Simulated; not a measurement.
Input structure:

```
O Sn
1.0
     3.24298    0.00000    0.00000
    -1.62149    2.80851    0.00000
     0.00000    0.00000   14.00890
O Sn
6 3
Direct
  0.66667 0.33333 0.09422
  0.33333 0.66667 0.42756
  0.00000 0.00000 0.24006
  0.00000 0.00000 0.76089
  0.66667 0.33333 0.57339
  0.33333 0.66667 0.90673
  0.33333 0.66667 0.16572
  0.00000 0.00000 0.49905
  0.66667 0.33333 0.83238
```

What would you see if this were drawn?

The stoichiometry is SnO2. Strictly the space group is R3m (No. 160, within 0.01 Å). It is a distorted form of a rhombohedral (trigonal R) structure, space group R-3m (No. 166) within 0.25 Å: cadmium chloride (CdCl₂) type. Cell content: 3 Sn, 6 O, that is 3 formula units. The O atoms are each bonded to three Sn in a trigonal pyramidal arrangement at 2.12 to 2.14 Å. Each Sn atom is coordinated by six O in a distorted octahedral arrangement at 2.12 to 2.14 Å. The contacts within bonding distance build SnO2 layers parallel to (001).

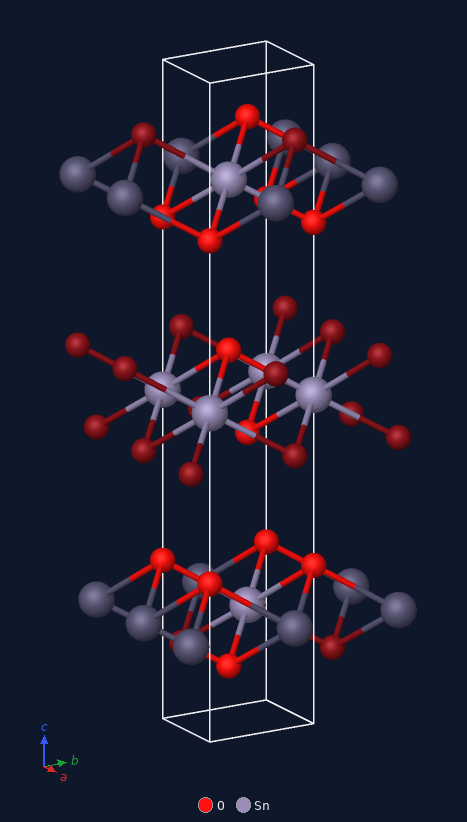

We look at a ball-and-stick model of the crystal slightly off an axis. The parallelepiped is the drawn cell (a repeat of the simulation cell). Bonded neighbours in the next cells are drawn too, in fainter colours.

The model was built from a structure listed in the Materials Project. The cell was then strained or its atoms displaced on purpose. It was the input of a calculation with the program.

Time and hardware: the PBE single point behind this (3 atoms in its input) took 14 s of wall time on one thread (processor not recorded). The program was a development build.
